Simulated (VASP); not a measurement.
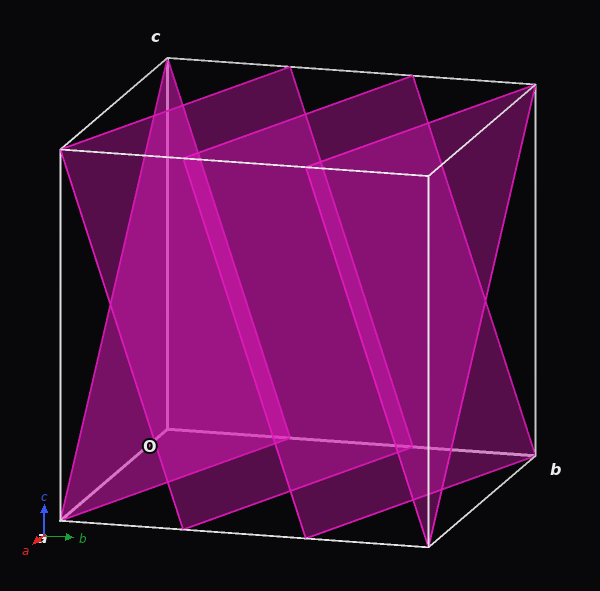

Every member of one family of equally spaced planes, hx + ky + lz = a whole number, that cuts the unit cell is shaded (one member passes through the origin O, touching the cell only at an edge or corner). Crystal: AlP, an entry of the Crystallography Open Database, as set up for an electronic-structure calculation. Symmetry computed with spglib at a tolerance of 0.002 Å; standard conventional cell.

a = 5.451 Å, b = 5.451 Å, c = 5.451 Å, α = 90.00°, β = 90.00°, γ = 90.00°.

Index the planes.

(1 3 1); the opposite sign names the same planes. The member next to the origin meets the axes a at 1, b at 1/3, c at 1.

What is the spacing?

d = 1.644 Å.

The space group is F-43m, No. 216. How many reflections hkl are equivalent to this one (itself included), and does it occur?

24 reflections are equivalent in the Laue class m-3m. The space group allows the reflection.

Time and hardware: the PBE single point behind this (2 atoms in its input) needed 7.3 s of wall time on one MPI rank of AMD EPYC 9R45 (Zen 5). Launch command: `mpirun -np 1 vasp_std > vasp.out`. The host was shared, so the time is rough.
